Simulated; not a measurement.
## Geometry relaxation, with input and output: CrSn5S12 (charge −1) (part 1 of 2)

- system: CrSn5S12 (defect cell, 18 atoms in the cell, total charge −1)
- method: DFT PBE, scalar-relativistic, plane waves, PAW, spin-polarised

The structure derives from a Materials Project entry. It belongs to a series of runs on one base structure; here: Cr on a Sn site (a), charge -1, atoms relaxed at the host's cell, started again with a moment of 1 μB. Figures and captions count atoms from 1; the log counts them from 0 in places.

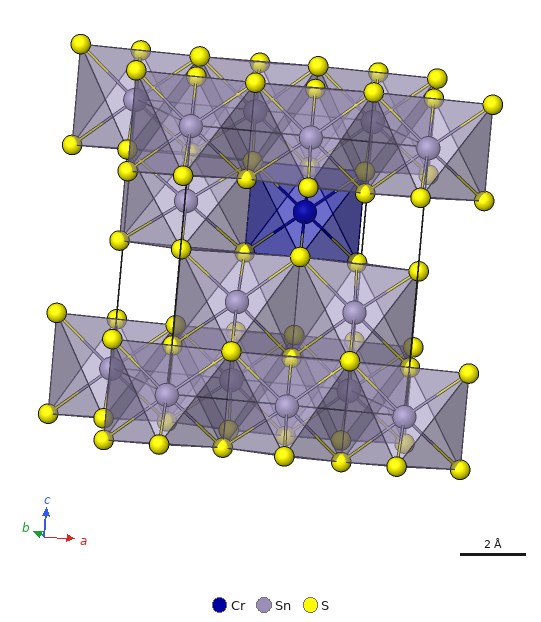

Figure 1. The input geometry (polyhedral view of the cell of the calculation, seen slightly off an axis; polyhedra are completed across the faces of the cell). An atom can appear more than once, as a periodic image.

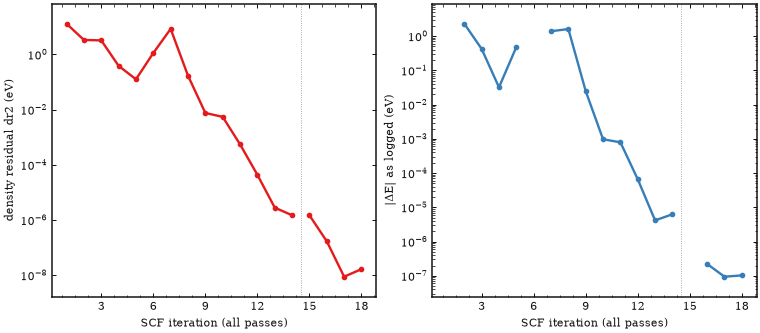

Figure 2. Convergence of the self-consistent field: density residual dr2 and size of the energy change against the SCF iteration. The dotted lines part the SCF passes of the relaxation: geometry steps, rejected trials and re-solves on a re-selected basis. The passes take 14 and 4 iterations.

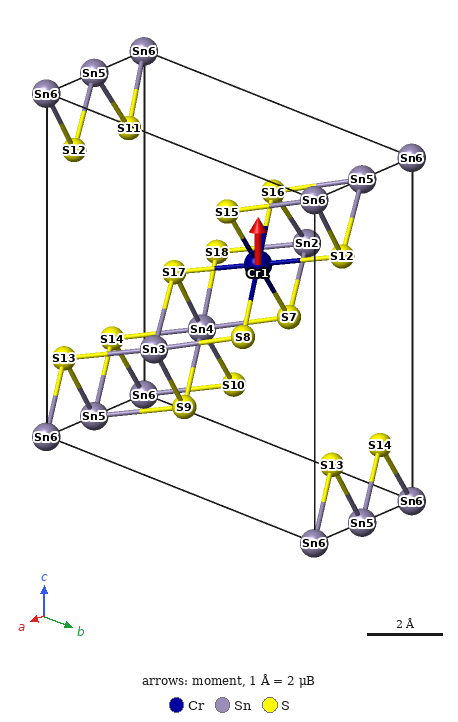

Figure 3. Magnetic moments of the sites as red arrows (ball-and-stick view of the cell of the calculation, seen slightly off an axis; atoms are numbered from 1 in the order of the input); small moments hardly show. The run is collinear, so the axis drawn is arbitrary. Site moments: Cr1 (2.59 μB). They are counted near the atoms and needn't add up to the moment of the cell.

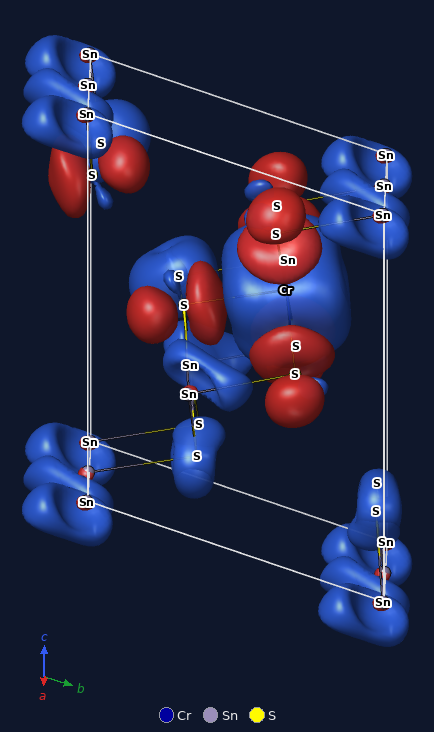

Figure 4. Isosurfaces of the magnetisation density (up minus down) at +0.005 (blue) and −0.005 e/Å³ (red), seen at an oblique angle. Sticks mark near contacts. The outline is the calculation cell. The spin density sits on Cr: +2.6 μB in one cell of 18 atoms. The cell of the calculation (18 atoms) carries 3.0 μB net. The fields are those of the smooth PAW valence density.

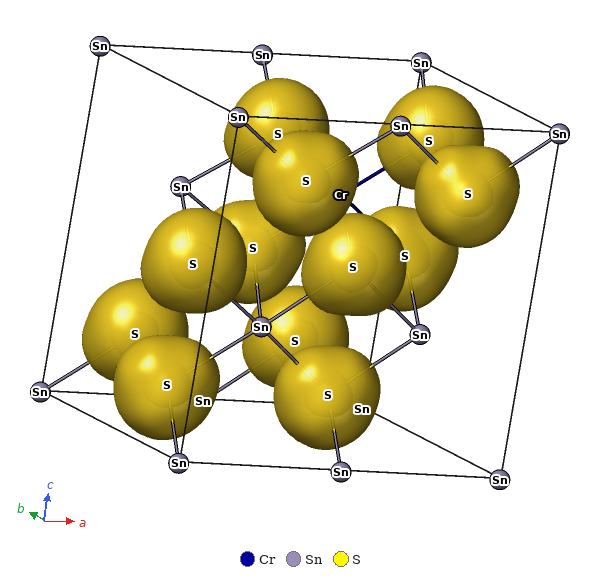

Figure 5. Isosurface of the ELF at 0.7 (yellow), seen slightly off an axis. Core shells and regions of very low density are left out. Sticks mark near contacts. The outline is the calculation cell. Values along the shortest contacts: Cr–S (2.45 Å): the ELF is about 0.60 at the midpoint. Sn–S (2.57 Å): the ELF is about 0.55 at the midpoint.

The input that produced these results follows, with the program's output.

Input file
```yaml
crystal:
  lattice:
    - [3.703124914, -6.4140004978, 0.0]
    - [-3.703124914, 0.0, 6.8276761428]
    - [-5.554687371, -3.2070002489, -6.8276761428]
  atoms:
    - { symbol: Cr, position: [0.6666666667, 0.6666666667, 0.6666666667], spin: 1.0 }
    - { symbol: Sn, position: [0.1666666667, 0.6666666667, 0.6666666667] }
    - { symbol: Sn, position: [0.8318983262, 0.3385707469, 0.3378287267] }
    - { symbol: Sn, position: [0.3371409145, 0.3374567661, 0.3368668325] }
    - { symbol: Sn, position: [0.5014350071, -0.0052374136, -0.0044953933] }
    - { symbol: Sn, position: [-0.0038075811, -0.0041234328, -0.0035334991] }
    - { symbol: S, position: [0.4383184245, 0.6984439267, 0.4945701895] }
    - { symbol: S, position: [0.9111637087, 0.6991164174, 0.4952130943] }
    - { symbol: S, position: [0.5919462016, 0.3639038185, 0.1477233973] }
    - { symbol: S, position: [0.0907855735, 0.3660379006, 0.1521515908] }
    - { symbol: S, position: [0.2586931161, 0.0359291016, 0.81785389] }
    - { symbol: S, position: [0.7531618281, 0.011697168, 0.8073890369] }
    - { symbol: S, position: [0.7413871317, 0.9694295148, 0.185609936] }
    - { symbol: S, position: [0.2425477598, 0.9672954327, 0.1811817425] }
    - { symbol: S, position: [0.8950149088, 0.6348894066, 0.8387631439] }
    - { symbol: S, position: [0.4221696247, 0.634216916, 0.838120239] }
    - { symbol: S, position: [0.5801715052, 0.3216361654, 0.5259442964] }
    - { symbol: S, position: [0.0746402172, 0.2974042317, 0.5154794433] }
  host:
    lattice:
      - [3.703124914, 0.0, 0.0]
      - [-1.851562457, 3.2070002489, 0.0]
      - [0.0, 0.0, 6.8276761428]
    atoms:
      - { symbol: Sn, position: [0.0, 0.0, 0.0] }
      - { symbol: S, position: [0.3333333333, 0.6666666667, 0.2164499887] }
      - { symbol: S, position: [0.6666666667, 0.3333333333, 0.7835500113] }
total_charge: -1
basis:
  ecutwfc: 420
  xc_grid: 2
kpoints:
  mp_grid: { grid: [2, 2, 2], shift: [0.5, 0.5, 0.5] }
hamiltonian:
  xc: pbe
scf:
  occupations: { method: gaussian, width: 0.01 }
output:
  forces: true
  stress: false
  eigenvalues: true
  populations: true
  charged_corrections:
    defect_position: [0.66666667, 0.66666667, 0.66666667]
    epsilon: [[16.679, 0.0, 0.0], [0.0, 16.679, 0.0], [0.0, 0.0, 3.6595]]
  write_density: true
  write_potential: true
  elf: true
  volumetric_format: npy
magnetization:
  spin_polarized: true
relax:
  adjacent_minimum: "off"
  f_tol: 0.025
  max_steps: 45
```

Command:
```bash
dft run input.yaml --threads 4 --pin off --max-ram 10240MiB --backend cpu --events-out ev --progress --plain --runs-dir out
```

The program's output
```
Engine: dft, x86_64-unknown-linux-gnu
Pseudopotentials: kind: paw
Pseudopotential: Cr, paw, valence charge 14, recommended cutoff 420 eV (normal), Cr.paw
Pseudopotential: Sn, paw, valence charge 14, recommended cutoff 420 eV (normal), Sn.paw
Pseudopotential: S, paw, valence charge 6, recommended cutoff 420 eV (normal), S.paw
Functional definition: PBE
  parameter kappa = 0.804
  parameter beta = 0.06672455060314922
  exchange = pbe_x(kappa = kappa, mu = beta*pi^2/3)
  correlation = pbe_c(beta = beta)
Crystal: 18 atoms, lattice volume = 486.510 Å³
Basis set: ecut = 420 eV, 9489 PW (Γ), exchange–correlation on 100×108×128 points (8 copies of the dense FFT grid, shifted against one another)
Bands: 97, of which v1, the nominal top of the filled ones, is band 79 counted from 1 (78 counted from 0)
Symmetry: 2 space group operations
Space group: P-1 (ITA 2), of the structure as read, at distance tolerance 7.9e-5 Å
Magnetic group: BNS 2.4 (UNI 4), of the structure as read, at distance tolerance 7.9e-5 Å
k-points: 4 of 8
Non-local potential: Cr, projectors of the file, l = 0: 3, l = 1: 2, l = 2: 3, l = 3: 1
Non-local potential: Sn, projectors of the file, l = 0: 2, l = 1: 2, l = 2: 2, l = 3: 2
Non-local potential: S, projectors of the file, l = 0: 2, l = 1: 2, l = 2: 2
PAW form: soft (Blöchl's): semilocal exchange-correlation on the pseudo side does not see the compensation charge
PAW one-centre angular grid: Cr, 590 points (default); XC on 64 Gauss nodes
PAW one-centre angular grid: Sn, 590 points (default); XC on 64 Gauss nodes
PAW one-centre angular grid: S, 110 points (default); XC on 64 Gauss nodes
Initial density: superposition of atomic densities (chi_scale 0.1, normalization cell, long waves kept (reshape's long-wave potential 0.11 eV rms))
Starting moments: Σ|m| = 1 μB on 1 of 18 sites
Initial wavefunctions: pseudopotential atomic-orbital guess
Functional: x = pbe(κ = 0.804, μ = 0.2195149727645171), c = pbe(β = 0.06672455060314922)
SCF iter   1: F=—  HF=-44328.132679 eV  |F-HF|=—  |Δ(HF+E_count)|=         —  Δρ=2.77e-2 (↑1.97e-2 ↓2.77e-2)  dr2=1.30e1  dr2_m=3.59e-1  M=2.000 μB ∫|m|=2.027 μB  β_m=0.30  ethr=3.10e-3  ⟨swp⟩=6.1  Hψ=2943  notcnv=0  defer=30
Mixer restart at iter 1: flushing history
preconditioner: auto → Resta (q_TF=auto, 2.260 Å⁻¹)  ε∞=3.3  [insulator: Δε(μ)=0.030 eV  Ē_g=13.547 eV  σ=0.010 eV  W_gap=0.52  n_scr=100 (ndim 8)  ℏωp=20.5 eV  f_vac=0.149  D(μ)=36.61/eV (n_scr^D=418)  ε∞_Penn≈3.3]
spin=Collinear: Resta preconditioning applied to the charge; magnetization (m = ρ↑ − ρ↓) channel mixes plain (no charge-response kernel on spin).
SCF iter   2: F=—  HF=-44325.837679 eV  |F-HF|=—  |Δ(HF+E_count)|=    2.30e0  Δρ=1.42e-2 (↑1.29e-2 ↓1.42e-2)  dr2=3.36e0  dr2_m=2.70e-1  M=2.000 μB ∫|m|=2.019 μB  β_m=0.42  ethr=3.10e-3  ⟨swp⟩=3.0  Hψ=1658  notcnv=0  defer=80
preconditioner: auto → none  [metal: Δε(μ)=0.006 eV  Ē_g=13.700 eV  σ=0.010 eV  W_gap=0.30  n_scr=100 (ndim 8)  ℏωp=20.5 eV  f_vac=0.153  D(μ)=34.95/eV (n_scr^D=390)]
SCF iter   3: F=—  HF=-44325.412771 eV  |F-HF|=—  |Δ(HF+E_count)|=   4.25e-1  Δρ=1.88e-2 (↑5.77e-3 ↓1.88e-2)  dr2=3.24e0  dr2_m=4.03e-1  M=2.786 μB ∫|m|=2.830 μB  β_m=0.36  ethr=2.14e-3  ⟨swp⟩=3.5  Hψ=1359  notcnv=0  defer=84
SCF iter   4: F=—  HF=-44325.444768 eV  |F-HF|=—  |Δ(HF+E_count)|=   3.20e-2  Δρ=1.50e-2 (↑1.50e-2 ↓1.10e-2)  dr2=3.87e-1  dr2_m=6.97e-1  M=3.000 μB ∫|m|=3.048 μB  β_m=0.64  ethr=2.06e-3  ⟨swp⟩=3.0  Hψ=1442  notcnv=0  defer=87
SCF iter   5: F=—  HF=-44325.924715 eV  |F-HF|=—  |Δ(HF+E_count)|=   4.80e-1  Δρ=7.80e-3 (↑7.80e-3 ↓6.12e-3)  dr2=1.26e-1  dr2_m=2.06e-1  M=3.000 μB ∫|m|=3.220 μB  β_m=0.82  ethr=2.46e-4  ⟨swp⟩=3.0  Hψ=1590  notcnv=0  defer=95
SCF iter   6: F=—  HF=-44326.394161 eV  |F-HF|=—  |Δ(HF+E_count)|=         —  Δρ=4.93e-3 (↑4.44e-3 ↓4.93e-3)  dr2=1.13e0  dr2_m=3.73e-2  M=3.000 μB ∫|m|=3.595 μB  β_m=0.82  ethr=8.01e-5  ⟨swp⟩=4.2  Hψ=1724  notcnv=0  defer=98
Mixer restart at iter 6: flushing history
SCF iter   7: F=—  HF=-44327.783119 eV  |F-HF|=—  |Δ(HF+E_count)|=    1.39e0  Δρ=9.54e-3 (↑9.54e-3 ↓8.83e-3)  dr2=8.44e0  dr2_m=6.23e-3  M=3.000 μB ∫|m|=3.664 μB  β_m=0.47  ethr=8.01e-5  ⟨swp⟩=5.0  Hψ=1977  notcnv=0  defer=100  recentre
SCF iter   8: F=—  HF=-44326.171947 eV  |F-HF|=—  |Δ(HF+E_count)|=    1.61e0  Δρ=3.80e-3 (↑3.80e-3 ↓1.36e-3)  dr2=1.70e-1  dr2_m=2.40e-2  M=3.000 μB ∫|m|=3.671 μB  β_m=0.43  ethr=8.01e-5  ⟨swp⟩=5.0  Hψ=1920  notcnv=0  defer=97
SCF iter   9: F=—  HF=-44326.147291 eV  |F-HF|=—  |Δ(HF+E_count)|=   2.47e-2  Δρ=1.49e-3 (↑5.83e-4 ↓1.49e-3)  dr2=7.55e-3  dr2_m=4.50e-3  M=3.000 μB ∫|m|=3.664 μB  β_m=0.46  ethr=8.01e-5  ⟨swp⟩=3.0  Hψ=1357  notcnv=0  defer=100
SCF iter  10: F=—  HF=-44326.148262 eV  |F-HF|=—  |Δ(HF+E_count)|=   9.71e-4  Δρ=9.70e-4 (↑9.70e-4 ↓3.51e-4)  dr2=5.48e-3  dr2_m=1.69e-3  M=3.000 μB ∫|m|=3.710 μB  β_m=0.41  ethr=4.81e-6  ⟨swp⟩=3.0  Hψ=1496  notcnv=0  defer=100
SCF iter  11: F=—  HF=-44326.147468 eV  |F-HF|=—  |Δ(HF+E_count)|=   7.93e-4  Δρ=1.22e-4 (↑1.22e-4 ↓1.06e-4)  dr2=5.53e-4  dr2_m=1.45e-5  M=3.000 μB ∫|m|=3.724 μB  β_m=0.36  ethr=3.49e-6  ⟨swp⟩=2.2  Hψ=1450  notcnv=0  defer=100
SCF iter  12: F=—  HF=-44326.147402 eV  |F-HF|=—  |Δ(HF+E_count)|=   6.60e-5  Δρ=5.35e-5 (↑5.35e-5 ↓4.37e-5)  dr2=4.34e-5  dr2_m=6.75e-6  M=3.000 μB ∫|m|=3.728 μB  β_m=0.35  ethr=3.52e-7  ⟨swp⟩=2.0  Hψ=992  notcnv=0  defer=100
SCF iter  13: F=—  HF=-44326.147398 eV  |F-HF|=—  |Δ(HF+E_count)|=   4.15e-6  Δρ=3.51e-5 (↑3.51e-5 ↓2.93e-5)  dr2=2.81e-6  dr2_m=3.93e-6  M=3.000 μB ∫|m|=3.729 μB  β_m=0.52  ethr=2.77e-8  ⟨swp⟩=2.0  Hψ=1017  notcnv=0  defer=100
SCF iter  14: F=-44326.147404 eV  HF=-44326.147405 eV  |F-HF|=7.83e-7  |Δ(HF+E_count)|=   6.29e-6  Δρ=1.14e-5 (↑1.00e-5 ↓1.14e-5)  dr2=1.48e-6  dr2_m=4.20e-7  M=3.000 μB ∫|m|=3.732 μB  ethr=1.79e-9  ⟨swp⟩=18.8  Hψ=7375  notcnv=0
SCF 1 converged in 14 iterations: F = -44326.147404 eV  dr2 = 1.48e-6
  greatest PAW one-centre occupation: 1.000 electrons in one spin orbital (limit 2), on the Cr atom at site 0 (counted from 0), in its partial waves of l = 0
relax step   1: F+E_penalty+E_count = -44326.14740374 eV  Δ(F+E_penalty+E_count) = +0.000e0 eV  max|allowed force component| = 1.172e-2 eV/Å  Δτ_max = 0.0000 Å  (14 SCF iters, dr2 threshold 1.56e-5 eV, accepted)
Initial density: handed on by an earlier stage of this run
Starting moments: Σ|m| = 1 μB on 1 of 18 sites; this step starts from the density that it was given
Initial wavefunctions: those handed on with the density
iter 1 solved again at ethr=9.43e-10 eV; its pass at ethr=3.10e-3 eV (dr2=1.48e-6 eV) is discarded
SCF iter   1: F=—  HF=-44326.147405 eV  |F-HF|=—  |Δ(HF+E_count)|=         —  Δρ=1.17e-5 (↑1.04e-5 ↓1.17e-5)  dr2=1.48e-6  dr2_m=4.49e-7  M=3.000 μB ∫|m|=3.732 μB  β_m=0.65  ethr=9.43e-10  ⟨swp⟩=1.0  Hψ=1856  notcnv=0
preconditioner: auto → Resta (q_TF=auto, 2.260 Å⁻¹)  ε∞=3.1  [insulator: Δε(μ)=1.195 eV  Ē_g=14.152 eV  σ=0.010 eV  W_gap=1.00  n_scr=100 (ndim 8)  ℏωp=20.5 eV  f_vac=0.168  D(μ)=0.00/eV (n_scr^D=0)  ε∞_Penn≈3.1]
spin=Collinear: Resta preconditioning applied to the charge; magnetization (m = ρ↑ − ρ↓) channel mixes plain (no charge-response kernel on spin).
SCF iter   2: F=—  HF=-44326.147405 eV  |F-HF|=—  |Δ(HF+E_count)|=   2.22e-7  Δρ=6.22e-6 (↑6.22e-6 ↓5.55e-6)  dr2=1.69e-7  dr2_m=1.32e-7  M=3.000 μB ∫|m|=3.733 μB  β_m=0.50  ethr=9.43e-10  ⟨swp⟩=2.0  Hψ=1088  notcnv=0
SCF iter   3: F=—  HF=-44326.147405 eV  |F-HF|=—  |Δ(HF+E_count)|=   9.44e-8  Δρ=3.94e-6 (↑3.87e-6 ↓3.94e-6)  dr2=8.80e-9  dr2_m=6.66e-8  M=3.000 μB ∫|m|=3.733 μB  β_m=0.72  ethr=1.07e-10  ⟨swp⟩=2.0  Hψ=1156  notcnv=0
SCF iter   4: F=-44326.147405 eV  HF=-44326.147405 eV  |F-HF|=1.39e-8  |Δ(HF+E_count)|=   1.03e-7  Δρ=1.04e-6 (↑5.91e-7 ↓1.04e-6)  dr2=1.65e-8  dr2_m=1.54e-9  M=3.000 μB ∫|m|=3.733 μB  ethr=5.61e-12  ⟨swp⟩=6.4  Hψ=5095  notcnv=0
SCF 2 converged in 4 iterations: F = -44326.147405 eV  dr2 = 1.65e-8
relax step   2: F+E_penalty+E_count = -44326.14740498 eV  Δ(F+E_penalty+E_count) = -1.241e-6 eV  max|allowed force component| = 1.158e-2 eV/Å  Δτ_max = 0.0000 Å  (4 SCF iters, accepted)
SCF converged after 4 iterations
Magnetization: 3.0000 μB (80.0000 up, 77.0000 down)
Absolute magnetization: 3.7281 μB (∫|ρ↑−ρ↓|, with the PAW one-centre terms)
Spin contamination: 0.0694 ħ² per cell (⟨S²⟩ above its minimum at these occupations)
Per-site moments (μB) at R_I (Å): [(2.5935852660330787, 1.008931139760428), (0.026199503301258587, 1.0710192056483694), (0.01305845939060484, 1.0614150529014408), (0.013362828873430663, 1.0628087885607291), (0.013058459390604743, 1.0614150529014403), (0.013362828873430401, 1.0628087885607282), (-0.03890987874784044, 1.0107599482425538), (-0.039005912851456985, 1.0099518885807186), (0.02768425120204917, 1.074567829086622), (0.004011677807292509, 1.0770935807258966), (0.0491993598111637, 1.072418971310347), (-0.04182854860333648, 1.008931139760428), (0.0276842512020493, 1.074567829086622), (0.0040116778072926355, 1.077093580725897), (-0.038909878747840465, 1.0107599482425536), (-0.039005912851457006, 1.0099518885807186), (-0.04182854860333636, 1.0089311397604284), (0.0491993598111641, 1.0724189713103467)]
Free energy (F): -44326.147405 eV
Harris-Foulkes:  -44326.147405 eV  (|F-HF|=1.39e-8)
Internal energy: -44326.147405 eV  (E = F + TS)
E sigma→0 (E₀):  -44326.147405 eV
Fermi energy:    4.912423 eV
```

Time and hardware: the PBE relaxation behind this (18 atoms in its input) needed 40 s of wall time on 4 threads of Intel Xeon at 2.5 GHz (Skylake/Cascade Lake), with a peak memory of 1.4 GiB. The machine was shared, and the program was a development build.
